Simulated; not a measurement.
Start from this file.

Space group P4/mmm (No. 123). a = 2.684 Å, b = 2.684 Å, c = 5.128 Å, α = 90.00°, β = 90.00°, γ = 90.00°
```tsv
atom	site	symmetry	x	y	z
Fe	1a	4/mmm	0.0000	0.0000	0.0000
Si	2h	4mm	0.5000	0.5000	0.2729
```

**Describe what this structure looks like.**

Its composition is FeSi2. Its lattice is primitive tetragonal, its space group P4/mmm (No. 123). In the cell are 1 Fe, 2 Si, which makes 1 formula unit. The Fe atoms are each bonded to eight Si in a cubic arrangement at 2.36 Å. Around each Si lie four Fe and one Si (2.36 Å to Fe, 2.33 Å to Si). Not all metal-metal contacts are counted. The bonds build a three-dimensional framework.

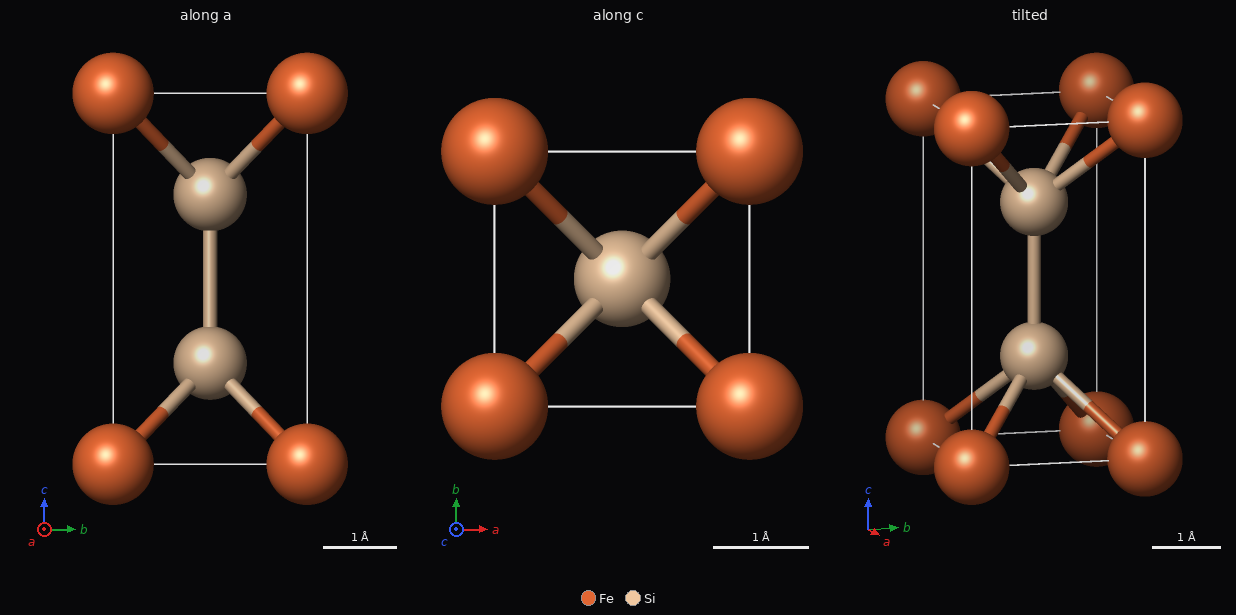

The crystal in a ball-and-stick representation, seen along the a axis, along the c axis and slightly off an axis. Lines trace the edges of the conventional unit cell.

The model was built from a structure as deposited in the Crystallography Open Database. The atoms were relaxed in a fixed cell with the program, DFT, PBE, plane-wave PAW, scalar-relativistic.

The run behind this (3 atoms in its input) took 14 s on 4 threads of Intel Xeon 6975P-C (Granite Rapids), with a peak memory of 0.7 GiB. Command: `dft run input.yaml --threads 4 --pin off --max-ram 10240MiB --backend cpu --events-out ev --progress --plain --runs-dir out`. The host was shared, so the time is rough. The program was a development build.
